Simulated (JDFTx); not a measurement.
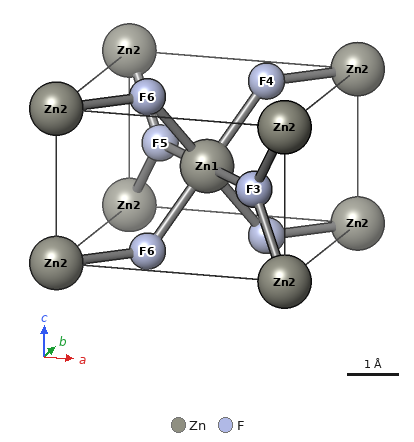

Figure 1. The input geometry (ball-and-stick view of the cell of the calculation, seen slightly off an axis; atoms are numbered from 1 in the order of the input). An atom can appear more than once, as a periodic image.

**ZnF2: geometry relaxation (part 1 of 3)**

The run: geometry relaxation of ZnF2 (P4₂/mnm, 6 atoms in the cell). Method and program: Kohn-Sham DFT of a periodic cell, LDA, PseudoDojo-SR-LDA-0.4.1-standard, no spin polarisation (JDFTx 1.7.0 (patched build)).

The structure derives from an entry of the Crystallography Open Database.

The input:
```
lattice \
    8.8907834711     0.0000000000     0.0000000000 \
    0.0000000000     8.8907834711     0.0000000000 \
    0.0000000000     0.0000000000     5.9220237294
coords-type Lattice
ion Zn     0.5000000000     0.5000000000     0.5000000000 1
ion Zn     0.0000000000     0.0000000000     0.0000000000 1
ion F      0.8024000000     0.1976000000     0.5000000000 1
ion F      0.6976000000     0.6976000000     0.0000000000 1
ion F      0.1976000000     0.8024000000     0.5000000000 1
ion F      0.3024000000     0.3024000000     0.0000000000 1

ion-species pseudo/Zn.upf
ion-species pseudo/F.upf
elec-cutoff 42 336
elec-ex-corr lda-PW
kpoint-folding 3 3 4
elec-smearing Fermi 0.0018374661
elec-n-bands 44
electronic-SCF nIterations 100 energyDiffThreshold 1e-09
electronic-minimize nIterations 30 energyDiffThreshold 1e-7
forces-output-coords Cartesian
lattice-minimize nIterations 40 energyDiffThreshold 1e-6

dump-name run.$VAR
dump End Ecomponents EigStats BandEigs Kpoints Forces Stress
```

Run on 2 threads of Arm Neoverse V2, 24 GiB of memory available, shared host.

Run as:
```bash
jdftx -c 2 -i ZnF2.in -o ZnF2.out
```

What the program printed:
```
*************** JDFTx 1.7.0 (patched build) ***************

Input parsed successfully to the following command list (including defaults):
[... the input with its defaults ...]

---------- Setting up symmetries ----------

Found 16 point-group symmetries of the bravais lattice
Found 16 space-group symmetries with basis
Applied RMS atom displacement 0 bohrs to make symmetries exact.

---------- Initializing the Grid ----------
R =
[      8.89078            0            0  ]
[            0      8.89078            0  ]
[            0            0      5.92202  ]
unit cell volume = 468.112
G =
[   0.706708          0          0  ]
[          0   0.706708          0  ]
[          0          0    1.06099  ]
Minimum fftbox size, Smin = [  76  76  52  ]
Chosen fftbox size, S = [  80  80  54  ]

---------- Initializing tighter grid for wavefunction operations ----------
R =
[      8.89078            0            0  ]
[            0      8.89078            0  ]
[            0            0      5.92202  ]
unit cell volume = 468.112
G =
[   0.706708          0          0  ]
[          0   0.706708          0  ]
[          0          0    1.06099  ]
Minimum fftbox size, Smin = [  52  52  36  ]
Chosen fftbox size, S = [  54  54  36  ]

---------- Exchange Correlation functional ----------
Initalized Slater LDA exchange.
Initalized Perdew-Wang LDA correlation.

---------- Setting up pseudopotentials ----------
Width of ionic core gaussian charges (only for fluid interactions / plotting) set to 0

Reading pseudopotential file 'pseudo/Zn.upf':
  'Zn' pseudopotential, 'SLA  PW   NOGX NOGC' functional
  Generated using ONCVPSP code by D. R. Hamann
  20 valence electrons, 4 orbitals, 6 projectors, 1001 radial grid points, with lMax = 2
    3S    l: 0   occupation:  2.0   eigenvalue: -4.726958
    3P    l: 1   occupation:  6.0   eigenvalue: -3.059874
    3D    l: 2   occupation: 10.0   eigenvalue: -0.383098
    4S    l: 0   occupation:  2.0   eigenvalue: -0.228564
  Core radius for overlap checks: 1.79 bohrs.

Reading pseudopotential file 'pseudo/F.upf':
  'F' pseudopotential, 'SLA  PW   NOGX NOGC' functional
  Generated using ONCVPSP code by D. R. Hamann
  7 valence electrons, 2 orbitals, 5 projectors, 824 radial grid points, with lMax = 2
    2S    l: 0   occupation:  2.0   eigenvalue: -1.089583
    2P    l: 1   occupation:  5.0   eigenvalue: -0.415093
  Core radius for overlap checks: 1.56 bohrs.

Initialized 2 species with 6 total atoms.

Folded 1 k-points by 3x3x4 to 36 k-points.

---------- Setting up k-points, bands, fillings ----------
Reduced to 9 k-points under symmetry.
Computing the number of bands and number of electrons
Calculating initial fillings.
nElectrons:  68.000000   nBands: 44   nStates: 9

----- Setting up reduced wavefunction bases (one per k-point) -----
average nbasis = 6081.806 , ideal nbasis = 6085.807

---------- Setting up ewald sum ----------
Optimum gaussian width for ewald sums = 2.297920 bohr.
Real space sum over 891 unit cells with max indices [  4  4  5  ]
Reciprocal space sum over 2475 terms with max indices [  7  7  5  ]

---------- Allocating electronic variables ----------
Initializing wave functions:  linear combination of atomic orbitals
Note: number of bands (44) exceeds available atomic orbitals (36)
Zn pseudo-atom occupations:   s ( 2 2 )  p ( 6 )  d ( 10 )
F pseudo-atom occupations:   s ( 2 )  p ( 5 )
	FillingsUpdate:  mu: +0.332342150  nElectrons: 68.000000
LCAOMinimize: Iter:   0  F: -509.0645696795041317  |grad|_K:  5.617e-03  alpha:  1.000e+00
	FillingsUpdate:  mu: +0.273085109  nElectrons: 68.000000
LCAOMinimize: Iter:   1  F: -509.2261746545025858  |grad|_K:  6.174e-04  alpha:  4.780e-01  linmin: -3.263e-01  cgtest:  8.642e-01
LCAOMinimize: Encountered beta<0, resetting CG.
[... 6 lines of inner loops ...]
LCAOMinimize: Iter:   4  F: -509.2278936687424675  |grad|_K:  1.329e-06  alpha:  5.179e-01  linmin:  5.018e-05  cgtest: -6.160e-04
	FillingsUpdate:  mu: +0.270465103  nElectrons: 68.000000
LCAOMinimize: Iter:   5  F: -509.2278936818021293  |grad|_K:  6.105e-08  alpha:  8.481e-01  linmin:  6.797e-04  cgtest: -3.179e-03
LCAOMinimize: Converged (|Delta F|<1.000000e-06 for 2 iters).

--------- Lattice Minimization ---------

-------- Electronic minimization -----------
Will mix electronic density at each iteration.
	FillingsUpdate:  mu: +0.270465103  nElectrons: 68.000000
	FillingsUpdate:  mu: +0.260157251  nElectrons: 68.000000
SCF: Cycle:  0   F: -509.338283501062051   dF: -1.104e-01   |Residual|: 3.371e-01   |deigs|: 8.505e-02
	FillingsUpdate:  mu: +0.253399357  nElectrons: 68.000000
SCF: Cycle:  1   F: -509.426987395920378   dF: -8.870e-02   |Residual|: 4.294e-02   |deigs|: 3.018e-02
	FillingsUpdate:  mu: +0.255359401  nElectrons: 68.000000
SCF: Cycle:  2   F: -509.427665241388695   dF: -6.778e-04   |Residual|: 2.107e-02   |deigs|: 2.822e-03
	FillingsUpdate:  mu: +0.257744045  nElectrons: 68.000000
SCF: Cycle:  3   F: -509.427760143180649   dF: -9.490e-05   |Residual|: 8.423e-03   |deigs|: 2.922e-03
	FillingsUpdate:  mu: +0.257819544  nElectrons: 68.000000
SCF: Cycle:  4   F: -509.427807025943650   dF: -4.688e-05   |Residual|: 2.278e-03   |deigs|: 9.149e-04
	FillingsUpdate:  mu: +0.258066521  nElectrons: 68.000000
SCF: Cycle:  5   F: -509.427808315501181   dF: -1.290e-06   |Residual|: 1.266e-03   |deigs|: 4.743e-04
	FillingsUpdate:  mu: +0.258168651  nElectrons: 68.000000
SCF: Cycle:  6   F: -509.427809193704263   dF: -8.782e-07   |Residual|: 4.348e-04   |deigs|: 1.115e-04
	FillingsUpdate:  mu: +0.258185946  nElectrons: 68.000000
SCF: Cycle:  7   F: -509.427809324521263   dF: -1.308e-07   |Residual|: 1.326e-04   |deigs|: 6.610e-05
	FillingsUpdate:  mu: +0.258183433  nElectrons: 68.000000
SCF: Cycle:  8   F: -509.427809339041119   dF: -1.452e-08   |Residual|: 5.009e-05   |deigs|: 1.805e-05
	FillingsUpdate:  mu: +0.258181697  nElectrons: 68.000000
SCF: Cycle:  9   F: -509.427809342469914   dF: -3.429e-09   |Residual|: 2.469e-05   |deigs|: 1.074e-05
	FillingsUpdate:  mu: +0.258181237  nElectrons: 68.000000
SCF: Cycle: 10   F: -509.427809343336321   dF: -8.664e-10   |Residual|: 8.224e-06   |deigs|: 6.859e-06
	FillingsUpdate:  mu: +0.258181084  nElectrons: 68.000000
SCF: Cycle: 11   F: -509.427809343528224   dF: -1.919e-10   |Residual|: 3.271e-06   |deigs|: 3.900e-06
SCF: Converged (|Delta E|<1.000000e-09 for 2 iters).

Setting wave functions to eigenvectors of Hamiltonian
# Lattice vectors:
R =
[      8.89078            0            0  ]
[            0      8.89078            0  ]
[            0            0      5.92202  ]
unit cell volume = 468.112

# Strain tensor in Cartesian coordinates:
[            0            0            0  ]
[            0            0            0  ]
[            0            0            0  ]

# Stress tensor in Cartesian coordinates [Eh/a0^3]:
[  0.000200384            0            0  ]
[            0  0.000200384            0  ]
[            0            0   0.00023637  ]

# Ionic positions in lattice coordinates:
ion Zn   0.500000000000000   0.500000000000000   0.500000000000000 1
ion Zn   0.000000000000000   0.000000000000000   0.000000000000000 1
ion F   0.802400000000000   0.197600000000000   0.500000000000000 1
ion F   0.697600000000000   0.697600000000000   0.000000000000000 1
ion F   0.197600000000000   0.802400000000000   0.500000000000000 1
ion F   0.302400000000000   0.302400000000000   0.000000000000000 1

# Forces in Cartesian coordinates:
force Zn   0.000000000000000  -0.000000000000000  -0.000000000000000 1
force Zn   0.000000000000000  -0.000000000000000  -0.000000000000000 1
force F   0.001668898074575  -0.001668898074575  -0.000000000000000 1
force F  -0.001668898074575  -0.001668898074575   0.000000000000000 1
force F  -0.001668898074575   0.001668898074575   0.000000000000000 1
force F   0.001668898074575   0.001668898074575   0.000000000000000 1

# Energy components:
   Eewald =     -279.9983087977399236
       EH =      195.4980613641560865
     Eloc =     -508.1363602835768916
      Enl =     -107.6089487073458884
      Exc =      -65.9770548585966452
 Exc_core =        6.8923774519543866
       KE =      249.9024244876205501
-------------------------------------
     Etot =     -509.4278093435282244
       TS =        0.0000000000000053
-------------------------------------
        F =     -509.4278093435282244

LatticeMinimize: Iter:   0  F: -509.427809343528224  |grad|_K:  2.274e-02

#--- Lowdin population analysis ---
# oxidation-state Zn +1.517 +1.517
# oxidation-state F -0.688 -0.688 -0.688 -0.688

-------- Electronic minimization -----------
Will mix electronic density at each iteration.
	FillingsUpdate:  mu: +0.258181084  nElectrons: 68.000000
	FillingsUpdate:  mu: +0.261792559  nElectrons: 68.000000
SCF: Cycle:  0   F: -509.428282396514533   dF: +4.958e-07   |Residual|: 4.886e-03   |deigs|: 1.200e-05
	FillingsUpdate:  mu: +0.261854683  nElectrons: 68.000000
SCF: Cycle:  1   F: -509.428302282912796   dF: -1.989e-05   |Residual|: 5.881e-04   |deigs|: 5.385e-04
	FillingsUpdate:  mu: +0.261830370  nElectrons: 68.000000
SCF: Cycle:  2   F: -509.428302522252125   dF: -2.393e-07   |Residual|: 2.685e-04   |deigs|: 8.946e-05
	FillingsUpdate:  mu: +0.261819441  nElectrons: 68.000000
SCF: Cycle:  3   F: -509.428302561696512   dF: -3.944e-08   |Residual|: 1.152e-04   |deigs|: 1.683e-05
	FillingsUpdate:  mu: +0.261813456  nElectrons: 68.000000
SCF: Cycle:  4   F: -509.428302570156802   dF: -8.460e-09   |Residual|: 3.181e-05   |deigs|: 6.854e-06
	FillingsUpdate:  mu: +0.261812760  nElectrons: 68.000000
SCF: Cycle:  5   F: -509.428302572035193   dF: -1.878e-09   |Residual|: 1.772e-05   |deigs|: 2.280e-06
	FillingsUpdate:  mu: +0.261812623  nElectrons: 68.000000
SCF: Cycle:  6   F: -509.428302572481016   dF: -4.458e-10   |Residual|: 3.960e-06   |deigs|: 3.168e-06
	FillingsUpdate:  mu: +0.261812502  nElectrons: 68.000000
SCF: Cycle:  7   F: -509.428302572598966   dF: -1.180e-10   |Residual|: 1.426e-06   |deigs|: 6.703e-07
SCF: Converged (|Delta E|<1.000000e-09 for 2 iters).

Setting wave functions to eigenvectors of Hamiltonian
LatticeMinimize: 	Wolfe criterion not satisfied: alpha: 1  (E-E0)/|gdotd0|: -0.953568  gdotd/gdotd0: 0.905624 (taking cubic step)

-------- Electronic minimization -----------
Will mix electronic density at each iteration.
	FillingsUpdate:  mu: +0.261812502  nElectrons: 68.000000
	FillingsUpdate:  mu: +0.269098403  nElectrons: 68.000000
SCF: Cycle:  0   F: -509.429054030960060   dF: +7.701e-06   |Residual|: 1.033e-02   |deigs|: 2.508e-05
	FillingsUpdate:  mu: +0.269236181  nElectrons: 68.000000
SCF: Cycle:  1   F: -509.429138666634572   dF: -8.464e-05   |Residual|: 1.365e-03   |deigs|: 1.140e-03
	FillingsUpdate:  mu: +0.269182351  nElectrons: 68.000000
SCF: Cycle:  2   F: -509.429140576960890   dF: -1.910e-06   |Residual|: 6.325e-04   |deigs|: 1.531e-04
	FillingsUpdate:  mu: +0.269154190  nElectrons: 68.000000
SCF: Cycle:  3   F: -509.429140937673424   dF: -3.607e-07   |Residual|: 3.322e-04   |deigs|: 4.665e-05
	FillingsUpdate:  mu: +0.269146689  nElectrons: 68.000000
SCF: Cycle:  4   F: -509.429141020831935   dF: -8.316e-08   |Residual|: 8.266e-05   |deigs|: 3.162e-05
	FillingsUpdate:  mu: +0.269144041  nElectrons: 68.000000
SCF: Cycle:  5   F: -509.429141038128591   dF: -1.730e-08   |Residual|: 3.038e-05   |deigs|: 5.998e-06
	FillingsUpdate:  mu: +0.269143498  nElectrons: 68.000000
SCF: Cycle:  6   F: -509.429141042918559   dF: -4.790e-09   |Residual|: 1.176e-05   |deigs|: 1.858e-06
	FillingsUpdate:  mu: +0.269143649  nElectrons: 68.000000
SCF: Cycle:  7   F: -509.429141044386483   dF: -1.468e-09   |Residual|: 7.801e-06   |deigs|: 2.670e-06
	FillingsUpdate:  mu: +0.269144011  nElectrons: 68.000000
SCF: Cycle:  8   F: -509.429141044807125   dF: -4.206e-10   |Residual|: 5.684e-06   |deigs|: 3.244e-06
	FillingsUpdate:  mu: +0.269143945  nElectrons: 68.000000
SCF: Cycle:  9   F: -509.429141044932521   dF: -1.254e-10   |Residual|: 7.350e-06   |deigs|: 1.886e-06
SCF: Converged (|Delta E|<1.000000e-09 for 2 iters).

Setting wave functions to eigenvectors of Hamiltonian
# Lattice vectors:
R =
[      8.84933            0            0  ]
[            0      8.84933            0  ]
[            0            0      5.88946  ]
unit cell volume = 461.207

# Strain tensor in Cartesian coordinates:
[  -0.00466283            0            0  ]
[            0  -0.00466283            0  ]
[            0            0  -0.00549918  ]

# Stress tensor in Cartesian coordinates [Eh/a0^3]:
[  0.000147203            0            0  ]
[            0  0.000147203            0  ]
[            0            0  0.000169923  ]

# Ionic positions in lattice coordinates:
ion Zn   0.500000000000000   0.500000000000000   0.500000000000000 1
ion Zn   0.000000000000000   0.000000000000000   0.000000000000000 1
ion F   0.802963718099844   0.197036281900156   0.500000000000000 1
ion F   0.697036281900156   0.697036281900156   0.000000000000000 1
ion F   0.197036281900156   0.802963718099844   0.500000000000000 1
ion F   0.302963718099844   0.302963718099844   0.000000000000000 1

# Forces in Cartesian coordinates:
force Zn   0.000000000000000   0.000000000000000   0.000000000000000 1
force Zn  -0.000000000000000  -0.000000000000000  -0.000000000000000 1
force F   0.001031964768333  -0.001031964768333   0.000000000000000 1
force F  -0.001031964768333  -0.001031964768333   0.000000000000000 1
force F  -0.001031964768334   0.001031964768333   0.000000000000000 1
force F   0.001031964768334   0.001031964768333   0.000000000000000 1

# Energy components:
   Eewald =     -281.3216154092576744
       EH =      194.6802187260454389
     Eloc =     -506.0310170143570758
      Enl =     -107.6272202823872277
      Exc =      -66.0002750798724236
 Exc_core =        6.8923774805920397
       KE =      249.9783905343043671
-------------------------------------
     Etot =     -509.4291410449325213
       TS =        0.0000000000000053
-------------------------------------
        F =     -509.4291410449325213

LatticeMinimize: Iter:   1  F: -509.429141044932521  |grad|_K:  1.623e-02  alpha:  3.000e+00  linmin: -5.388e-01

#--- Lowdin population analysis ---
# oxidation-state Zn +1.518 +1.518
# oxidation-state F -0.689 -0.689 -0.689 -0.689
```

The LDA cell relaxation behind this (6 atoms in its input) took 3.6 min (wall time) on 2 threads of Arm Neoverse V2. The machine was shared with other jobs, which can slow a run.
